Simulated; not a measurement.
The coordinates of a crystal:

```xyz
4
Lattice="4.1630 0.0000 0.0000 0.0000 4.1630 0.0000 0.0000 0.0000 4.1722" Properties=species:S:1:pos:R:3 pbc="T T T"
Tl    0.0000    0.0000    0.0000
Pd    2.0815    2.0815    0.0000
Pd    2.0815    0.0000    2.0861
Pd    0.0000    2.0815    2.0861
```

Question: Characterise the structure given above.

Answer: The solid is TlPd$_{3}$. Within 0.01 Å the space group is Pm-3m (No. 221), primitive cubic: Cu₃Au (L1₂) type. The cell has 4 atoms, namely 1 Tl, 3 Pd. Each Tl has twelve Pd in a cuboctahedral arrangement at 2.94 Å. Around each Pd lie eight Pd and four Tl in a cuboctahedral arrangement (2.95 Å to Pd, 2.95 Å to Tl). The bonds build a three-dimensional framework.

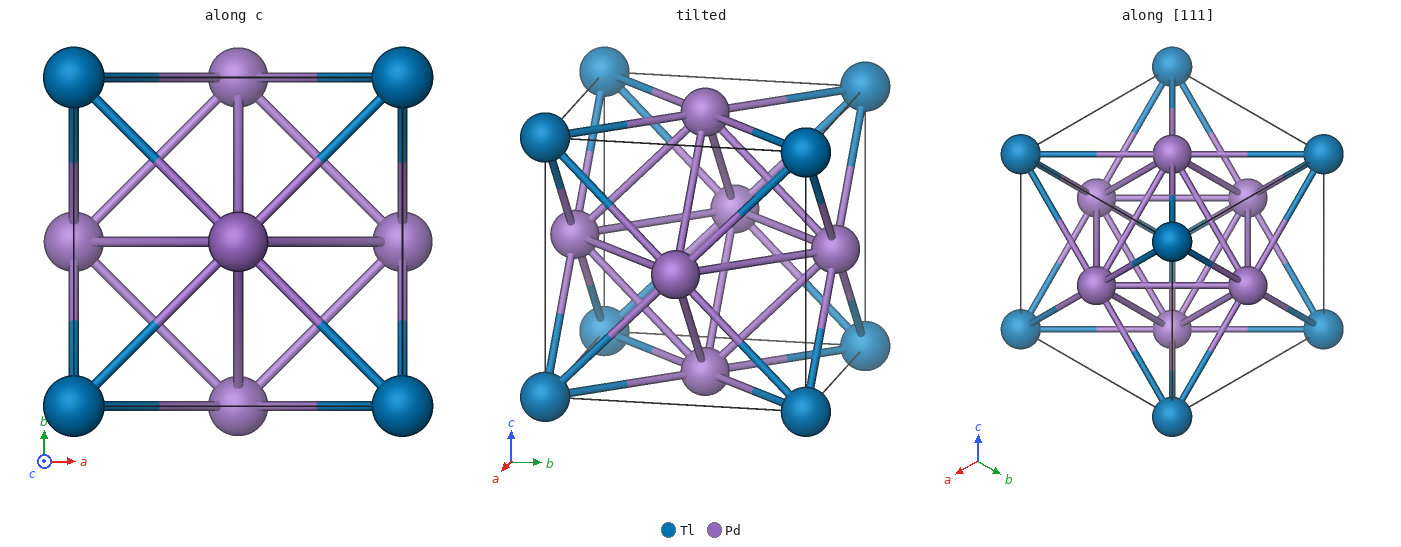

Drawn in the ball-and-stick manner and seen along the c axis, slightly off an axis and along [111]. Atoms at the boundary of the unit cell (the box) are drawn once for each face, edge or corner they touch.

Its origin is a structure listed in the Materials Project. The cell was then strained or its atoms displaced on purpose. It was relaxed at fixed volume with DFT PBE, scalar-relativistic, plane waves, PAW.

At this level of theory the cell isn't at rest (stretched, at -7 GPa), so its distances can differ from those at equilibrium, the more so the softer the solid.

Time and hardware: the PBE fixed-volume relaxation behind this (4 atoms in its input) took 44 s of wall time on one thread (processor not recorded). The program was a development build.
